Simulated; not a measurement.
# TaN: 5 runs along one coordinate

System: TaN (C2/m, 4 atoms in the cell).
Method: DFT PBEsol, scalar-relativistic, plane waves, PAW, PAW set soft_1, no spin polarisation.

The 5 runs differ only in the geometry, by a shift of atoms along one path in a fixed cell. The shift s is measured from run 3: N3 moves along the Cartesian direction (0.75, 0.66, 0.00), and Ta1, Ta2 and N4 with it in fixed proportion. The structure derives from an entry of the Crystallography Open Database.

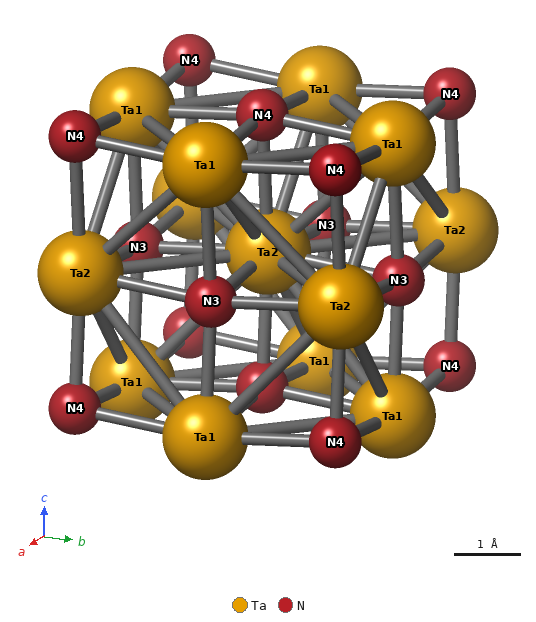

Figure 1. The structure of run 3 (ball-and-stick view of the cell 2 times as large as that of the calculation, set on its symmetry axes, seen slightly off an axis; atoms are numbered from 1 in the order of the input). An atom can appear more than once, as a periodic image.

## Input of run 3
```yaml
crystal:
  lattice:
    - [0.0, -2.1874436362, -2.1874436362]
    - [0.0, 2.1874436362, -2.1874436362]
    - [4.3748872723, 0.0, 0.0]
  atoms:
    - { symbol: Ta, position: [0.5237167902, 0.4762832098, -0.0139207852] }
    - { symbol: Ta, position: [-0.0237167902, 0.0237167902, 0.5139207852] }
    - { symbol: "N", position: [0.4739421857, 0.5260578143, 0.47017066] }
    - { symbol: "N", position: [0.0260578143, -0.0260578143, 0.02982934] }
basis:
  ecutwfc: 520.0
kpoints:
  mp_grid: { grid: [14, 14, 10] }
hamiltonian:
  xc: pbesol
  pseudopotentials: { kind: paw, paw: { folder: soft_1 } }
scf:
  occupations: { method: gaussian, width: 0.15 }
output:
  forces: true
  stress: true
  eigenvalues: true
```

Command:
```bash
dft run input.yaml --threads 2 --pin off --max-ram 4096MiB --backend cpu --events-out ev --progress --plain --runs-dir out
```

Lattice vectors (Å) and fractional positions of run 3:
```
   0.000000   -2.187444   -2.187444
   0.000000    2.187444   -2.187444
   4.374887    0.000000    0.000000
Ta  0.523717  0.476283 -0.013921
Ta -0.023717  0.023717  0.513921
N   0.473942  0.526058  0.470171
N   0.026058 -0.026058  0.029829
```

Run 4 differs from it as follows:
```diff
-    - { symbol: Ta, position: [0.5237167902, 0.4762832098, -0.0139207852] }
-    - { symbol: Ta, position: [-0.0237167902, 0.0237167902, 0.5139207852] }
-    - { symbol: "N", position: [0.4739421857, 0.5260578143, 0.47017066] }
-    - { symbol: "N", position: [0.0260578143, -0.0260578143, 0.02982934] }
+    - { symbol: Ta, position: [0.5355751853, 0.4644248147, -0.006955059] }
+    - { symbol: Ta, position: [-0.0355751853, 0.0355751853, 0.506955059] }
+    - { symbol: "N", position: [0.4609132786, 0.5390867214, 0.4850967589] }
+    - { symbol: "N", position: [0.0390867214, -0.0390867214, 0.0149032411] }
```

## Results, with one run withheld

| run | shift s of N3 (Å) | free energy per atom, from the lowest run given (meV) | pressure (GPa) | force along the path (eV/Å) |
| --- | --- | --- | --- | --- |
| 1 | −0.1733 | 44.54 | 2.61 | 2.420 |
| 2 | −0.0867 | 8.24 | 1.02 | 1.008 |
| 3 | 0.0000 | 0.00 | 0.24 | −0.198 |
| 4 | 0.0867 | ? | ? | ? |
| 5 | 0.1733 | 49.60 | 0.92 | −2.083 |

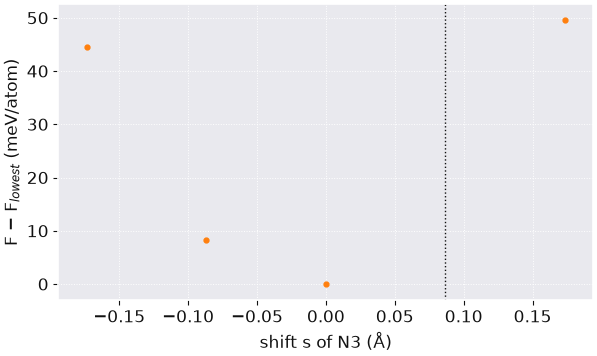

Figure 2. Free energy per atom of the runs given; the dotted line marks run 4.

Fit the runs given and predict run 4.

A quadratic polynomial in the coordinate, fitted to the 4 runs given, misses them by at most 1.32 meV per atom. With x = s + 0.0217, it reads F = −0.59991 − 52.705 x + 1594.8 x² (meV per atom). At run 4 it gives 12.43 meV per atom, and the run itself gives 15.18. The slope of the fit gives a force −dF/ds of −1.172 eV/Å along the path (summed over the atoms that move), and the printed forces give −1.200 eV/Å. The fit has its minimum at s = −0.0052 Å. The fit misses that run by 2.75 meV per atom.

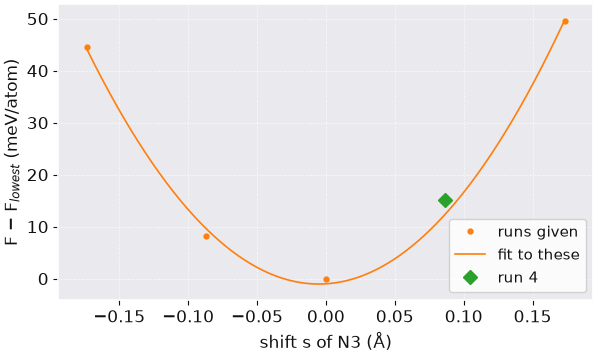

Figure 3. The fit and the withheld run.

## Output, shortened to warnings, some set-up lines, iterations and results (run 4)
```
Warning: [file] the record states the generating functional pbe (its physics header spells it `PBE`), which answers neither for hamiltonian.xc's functional nor for the pbesol family's — results may be inconsistent (PPs are generated against a specific XC)
Warning: [file] the record states the generating functional pbe (its physics header spells it `PBE`), which answers neither for hamiltonian.xc's functional nor for the pbesol family's — results may be inconsistent (PPs are generated against a specific XC)
Basis set: ecut = 520 eV, 1125 PW (Γ), exchange–correlation on 48×48×72 points (8 copies of the dense FFT grid, shifted against one another)
Symmetry: 4 space group operations
k-points: 534 of 1960
Initial density: superposition of atomic densities (chi_scale 0.1, normalization cell, long waves kept (reshape's long-wave potential 0.00 eV rms))
[...]
SCF iter   1: F=—  HF=-20376.194312 eV  |F-HF|=—  |Δ(HF+E_count)|=         —  Δρ=4.84e-2  dr2=8.81e-1  ethr=3.10e-3  ⟨swp⟩=4.8  Hψ=50357  notcnv=0
SCF iter   2: F=—  HF=-20376.059042 eV  |F-HF|=—  |Δ(HF+E_count)|=   1.35e-1  Δρ=2.72e-2  dr2=1.80e-1  ethr=2.45e-3  ⟨swp⟩=2.0  Hψ=17928  notcnv=0  defer=27
SCF iter   3: F=—  HF=-20376.034156 eV  |F-HF|=—  |Δ(HF+E_count)|=   2.49e-2  Δρ=9.25e-3  dr2=3.02e-2  ethr=5.01e-4  ⟨swp⟩=1.1  Hψ=11753  notcnv=0  defer=27
SCF iter   4: F=—  HF=-20376.027653 eV  |F-HF|=—  |Δ(HF+E_count)|=   6.50e-3  Δρ=1.24e-3  dr2=8.79e-4  ethr=8.38e-5  ⟨swp⟩=2.1  Hψ=15806  notcnv=0  defer=27
SCF iter   5: F=—  HF=-20376.027418 eV  |F-HF|=—  |Δ(HF+E_count)|=   2.34e-4  Δρ=2.14e-4  dr2=2.35e-5  ethr=2.44e-6  ⟨swp⟩=2.0  Hψ=16070  notcnv=0  defer=27
SCF iter   6: F=—  HF=-20376.027438 eV  |F-HF|=—  |Δ(HF+E_count)|=   1.99e-5  Δρ=3.32e-5  dr2=4.99e-7  ethr=6.54e-8  ⟨swp⟩=2.0  Hψ=16320  notcnv=0  defer=27
SCF iter   7: F=-20376.027438 eV  HF=-20376.027438 eV  |F-HF|=1.28e-8  |Δ(HF+E_count)|=   2.67e-8  Δρ=7.00e-6  dr2=2.38e-8  ethr=2.78e-10  ⟨swp⟩=6.2  Hψ=52217  notcnv=0
SCF 1 converged in 7 iterations: F = -20376.027438 eV  dr2 = 2.38e-8
SCF converged after 7 iterations
Free energy (F): -20376.027438 eV
Harris-Foulkes:  -20376.027438 eV  (|F-HF|=1.28e-8)
Internal energy: -20376.011824 eV  (E = F + TS)
E sigma→0 (E₀):  -20376.019631 eV
Entropy (-TS):   -0.015615 eV (-3.904 meV/atom)
Fermi energy:    21.452123 eV
--- Per-component energies (eV) ---
  E_band       = -85.076385
  E_kinetic    = 1051.081232
  E_local      = -1117.824944  (includes V_loc(G=0)·N_el)
  E_nonlocal   = 53.096322
  E_hartree    = 400.299417
  E_xc         = -758.768691
  E_vxc        = -621.426922  (∫ρ·V_xc dr)
  E_paw        = -16609.410814  (= ΣΔE_a)
  E_vpaw       = -250.601630  (= ΣTr[D̂ρ^β])
  E_aug_tail   = 0.000021  (compensation charges beyond the density's cutoff)
  E_ewald      = -3394.967990
  E_core_change = 0.483623  (= ΣΔE_core)
  E_smearing   = -0.015615  (= −TS)
  E_closure    = 0.000000  (closes the sum)
  Σ components = -20376.027438   (vs F -20376.027438, Δ=0.00e0)
--- Forces (eV/Å), atoms counted from 1 ---
  atom   1  Ta    -0.79215370     0.29622788     0.00000000
  atom   2  Ta     0.79215370    -0.29622788     0.00000000
  atom   3  N      0.14071719    -0.38004511     0.00000000
  atom   4  N     -0.14071719     0.38004511     0.00000000
  max |Σ_I F_I| component: 5.55e-17 eV/Å
--- Stress (GPa, compression-positive) ---
       -2.729947      -0.902729       0.000000
       -0.902730       8.436704       0.000000
        0.000000       0.000000      -4.966664
  P = ⅓ Tr σ = 0.2467 GPa (2.467 kbar)
```

Warnings of the run: the PAW datasets were made with another functional. Spin–orbit coupling is left out, which matters for Ta.

Cost: 5 timed runs behind this (PBEsol single point; inputs of 4 atoms) needed 13 to 38 s of wall time each (median 32 s), on 2 threads of Intel Xeon at 2.5 GHz (Skylake/Cascade Lake). The hosts were shared with other jobs. The program was a development build.
